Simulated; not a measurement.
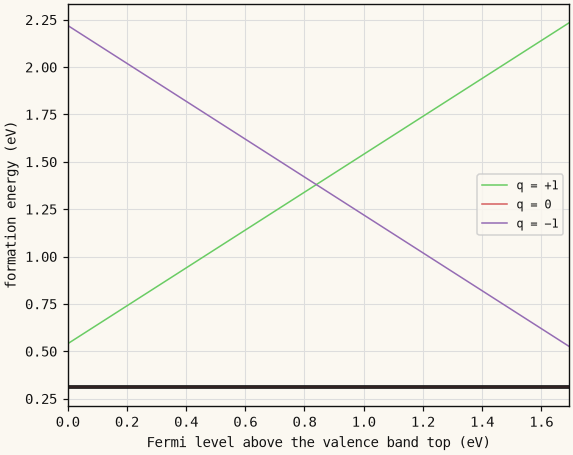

Plotted: formation energy of each charge state against the Fermi level for substitution (removed Al, added Ga) in AlAs. The thick line follows the lowest charge state; the axis spans the host's computed gap.

Cell as given: a = 4.042 Å, b = 4.042 Å, c = 6.641 Å, α = 90.00°, β = 90.00°, γ = 120.00°; 4 atoms.

Calculation: charge states of a point defect in a periodic supercell, each relaxed, energies over the elements' standard states with the Fermi level at the host's valence band top, point-charge and potential alignment terms added, no band filling term, levels over that top; plane waves with PAW datasets; energies extrapolated to zero smearing. Level: PBE, allowed.

- host atoms in supercell: 36
- wave cutoff: 420 eV
- k mesh: 2×2×2
- occupations: Gaussian
- smearing width: 0.01 eV
- k shift: (0.5, 0.5, 0.5) (mesh steps)
- start displacement: 0.05 Å
- defect kind: substitution
- removed element: Al
- added element: Ga
- defect place: (0.3333, 0.6667, 0.0007) (fraction of the host cell vector)
- host gap: 1.695 eV
- static dielectric xx yy zz: (11.25, 11.25, 12.03)

**Where do the charge transition levels lie?**

Of the charges run, 0 is the lowest at every Fermi level in the gap, so no transition level between them lies inside it.

**Which charge is stable in p-type, intrinsic and n-type conditions?**

Of the charges run, the lowest is 0 at the valence band top, 0 at mid-gap and 0 at the conduction band bottom, 1.70 eV higher.

**What is the formation energy at mid-gap?**

With the Fermi level at mid-gap the formation energy is 0.3 eV against the elements' standard states.

Caveats: a crossing between the sampled k points may be missed; bands overlap; charged cell in a neutralising background; coarse k mesh; fractional moment from partly filled bands; narrow smearing for a metal; random start near the defect, other minima possible; small supercell; starting moments lost.

Wall time of the runs with 36 atoms in the input: PBE single point, 5.8 s; PBE relaxation (3 runs), 52 s to 1.8 min each. They ran on 4 threads of Intel Xeon 6975P-C (Granite Rapids). Launch command: `dft run input.yaml --threads 4 --pin off --max-ram 10240MiB --backend cpu --events-out ev --progress --plain --runs-dir out`. This isn't a like-for-like benchmark. The machines were shared, and the program was a development build.
